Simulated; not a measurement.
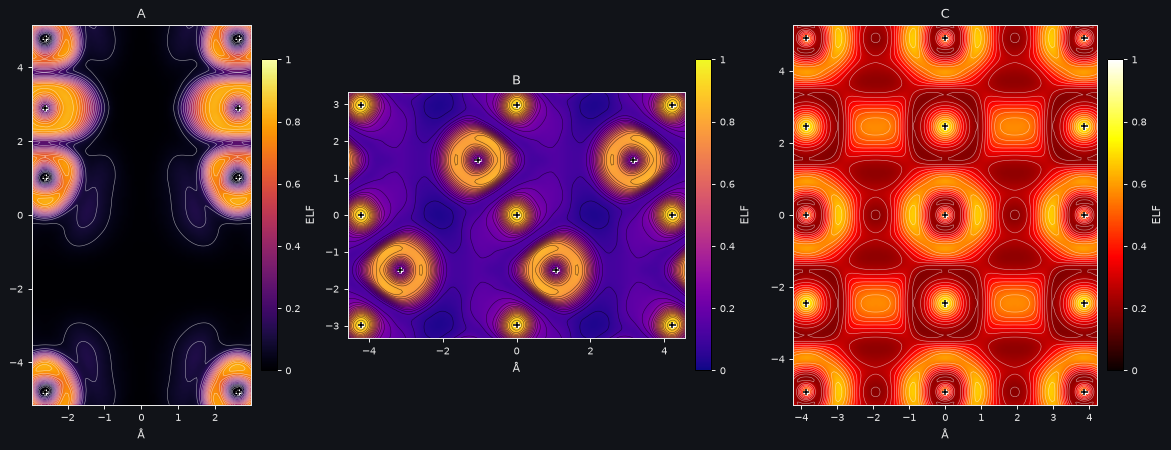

The ELF of 3 systems, each on a plane through atoms (crosses mark nuclei in the plane).

These are results of DFT PBEsol, scalar-relativistic, plane waves, PAW, not measurements.

System 1: SiNi2, the (001) plane of the calculation cell. Space group P6₃/mmc; computed without spin polarisation.

```
Si Ni
1.0
    -1.93423    3.35019    0.00000
     0.00000    0.00000    4.91699
     5.80270    3.35019    0.00000
Si Ni
4 8
Direct
  0.50000 0.75000 0.16667
  0.00000 0.75000 0.66667
  0.00000 0.25000 0.33333
  0.50000 0.25000 0.83333
  0.50000 0.00000 0.50000
  0.00000 0.00000 0.00000
  0.50000 0.50000 0.50000
  0.00000 0.50000 0.00000
  0.50000 0.25000 0.16667
  0.00000 0.25000 0.66667
  0.00000 0.75000 0.33333
  0.50000 0.75000 0.83333
```

System 2: Ta2O5, the (100) plane of the conventional cell. Space group I-42m; a cell that goes back to a database of computed crystals (as listed there, or changed since), not necessarily the ambient phase; not relaxed (largest force 0.5 eV/Å); computed pressure about −2 GPa in this cell.

```cif
data_structure
_symmetry_space_group_name_H-M 'P 1'
_symmetry_Int_Tables_number 1
_cell_length_a 5.2407
_cell_length_b 5.2407
_cell_length_c 9.5829
_cell_angle_alpha 90.000
_cell_angle_beta 90.000
_cell_angle_gamma 90.000
_cell_volume 263.20
loop_
_atom_site_label
_atom_site_type_symbol
_atom_site_fract_x
_atom_site_fract_y
_atom_site_fract_z
_atom_site_occupancy
Ta1 Ta 0.00000 0.00000 0.19664 1
Ta2 Ta 0.50000 0.50000 0.69664 1
Ta3 Ta 0.00000 0.00000 0.80336 1
Ta4 Ta 0.50000 0.50000 0.30336 1
O1 O 0.00000 0.00000 0.00000 1
O2 O 0.50000 0.50000 0.50000 1
O3 O 0.74031 0.25969 0.23108 1
O4 O 0.24031 0.75969 0.73108 1
O5 O 0.25969 0.74031 0.23108 1
O6 O 0.75969 0.24031 0.73108 1
O7 O 0.25969 0.25969 0.76892 1
O8 O 0.75969 0.75969 0.26892 1
O9 O 0.24031 0.24031 0.26892 1
O10 O 0.74031 0.74031 0.76892 1
```

System 3: Cu2O, the (101) plane of the conventional cell. Space group Pn-3m; computed without spin polarisation.

```
CELL_PARAMETERS angstrom
4.22235 0.00000 0.00000
0.00000 4.22235 0.00000
0.00000 0.00000 4.22235
ATOMIC_POSITIONS crystal
Cu 0.25000 0.25000 0.25000
Cu 0.25000 0.75000 0.75000
Cu 0.75000 0.75000 0.25000
Cu 0.75000 0.25000 0.75000
O 0.00000 0.00000 0.00000
O 0.50000 0.50000 0.50000
```

Match each panel to its system.

Panel A is system 2, Ta2O5: the plane holds Ta and O. Ta–O (1.88 Å): the ELF peaks at about 0.80 in the valence shell of O, 0.6 Å from its nucleus, and drops to about 0.25 between the two atoms; no shared electron pair shows on this line. Panel B is system 3, Cu2O: the plane holds Cu and O. Cu–O (1.83 Å): the ELF peaks at about 0.85 in the valence shell of O, 0.6 Å from its nucleus, and is about 0.25 at the midpoint (no shared electron pair shows on this line). Panel C is system 1, SiNi2: the plane holds Si and Ni. Si–Ni (2.46 Å): the ELF peaks at about 0.60 in the valence shell of Si, 0.9 Å from its nucleus, and is about 0.40 at the midpoint.

Wall time of the runs: PBEsol single point (2 runs, 6 to 7 atoms), 17 to 45 s each on 1 to 2 threads; PBEsol cell relaxation (12 atoms), 2.4 min on 2 threads. They ran on Arm Neoverse V2 or Intel Xeon 6975P-C (Granite Rapids). Launch command of the longest: `dft run input.yaml --threads 2 --pin off --max-ram 5120MiB --backend cpu --events-out ev --progress --plain --runs-dir out`. The times give a sense of scale, and aren't a controlled comparison. The hosts were shared, so the times are rough. The program was a development build.
